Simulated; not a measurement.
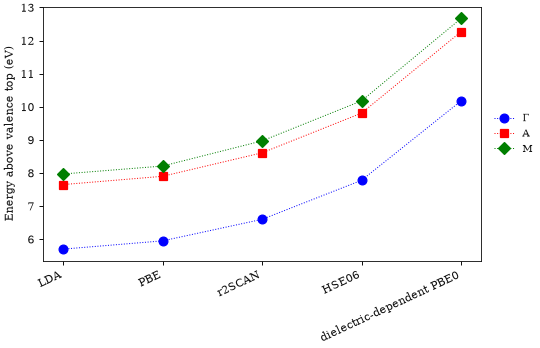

Lowest conduction level at each named k point, counted from the valence-band top at K, by several methods on one cell of SiO2, space group P3_221, 9 atoms in the cell, relaxed with r2SCAN; a = 4.920 Å, c = 5.415 Å (hexagonal axes). All runs are without spin-orbit coupling and carry no moments. The cell is at 6 GPa in PBE.

```csv
method,program,Γ (eV),A (eV),M (eV)
LDA,unnamed code,5.70,7.65,7.97
PBE,unnamed code,5.95,7.90,8.21
r2SCAN,unnamed code,6.60,8.61,8.97
HSE06,unnamed code,7.78,9.81,10.18
dielectric-dependent PBE0,unnamed code,10.18,12.27,12.67
```

Question: One method is left out: G0W0@PBE. Predict its row. It was run as: PBE, built-in PAW set, 6×6×4 k mesh, 420 eV cutoff, fixed occupations, G0W0 with empty bands 338, screening cutoff 120 eV and frequency treatment contour deformation.

Answer: It starts from PBE, whose row gives 5.95 eV at Γ. G0W0@PBE gives 8.82 eV at Γ, 11.03 eV at A and 11.45 eV at M, which is +2.87 eV from PBE at Γ.

Question: Does G0W0@PBE shift these levels rigidly from PBE?

Answer: The shifts are +2.87 eV at Γ, +3.13 eV at A and +3.24 eV at M, and at points that aren't plotted +3.59 eV (L) and +3.27 eV (K): over the named points that both runs hold, a spread of 0.72 eV on a mean of 3.22 eV, so one shift doesn't describe them.

Question: How do the methods rank at Γ?

Answer: From low to high: LDA 5.70, PBE 5.95, r2SCAN 6.60, HSE06 7.78, G0W0@PBE 8.82, dielectric-dependent PBE0 10.18 eV.

Settings. LDA: built-in PAW set, 6×6×6 k mesh, 420 eV cutoff, fixed occupations. PBE: built-in PAW set, 6×6×6 k mesh, 420 eV cutoff, Fermi-Dirac smearing of 0.02 eV. r2SCAN: built-in PAW set, 6×6×6 k mesh, 500 eV cutoff, fixed occupations. HSE06: built-in PAW set, 6×6×4 k mesh, 420 eV cutoff, fixed occupations. dielectric-dependent PBE0: built-in PAW set, 6×6×4 k mesh, 420 eV cutoff, fixed occupations.

These are six of the 7 methods that were run on this cell. LDA, r2SCAN, HSE06 and dielectric-dependent PBE0: the PAW data sets were made with another functional. LDA, GGA and most meta-GGA functionals understate gaps. The GW values are at finite bands, cutoffs and mesh, short of the basis limit.

Run times: 5 of the runs behind this (inputs of 9 atoms) needed 2.7 s to 2.3 min of wall time each (median 5.1 s), on 4 threads of Intel Xeon Platinum 8488C (Sapphire Rapids). Among them: LDA single point, 2.7 s; PBE band structure, 4.7 s; r2SCAN single point, 5.1 s; HSE06 single point, 2.1 min. Launch command: `dft run input.yaml --threads 4 --pin off --max-ram 7372MiB --backend cpu --events-out ev --progress --plain --runs-dir out`. This isn't a like-for-like benchmark. The hosts were shared with other jobs. The program was a development build.
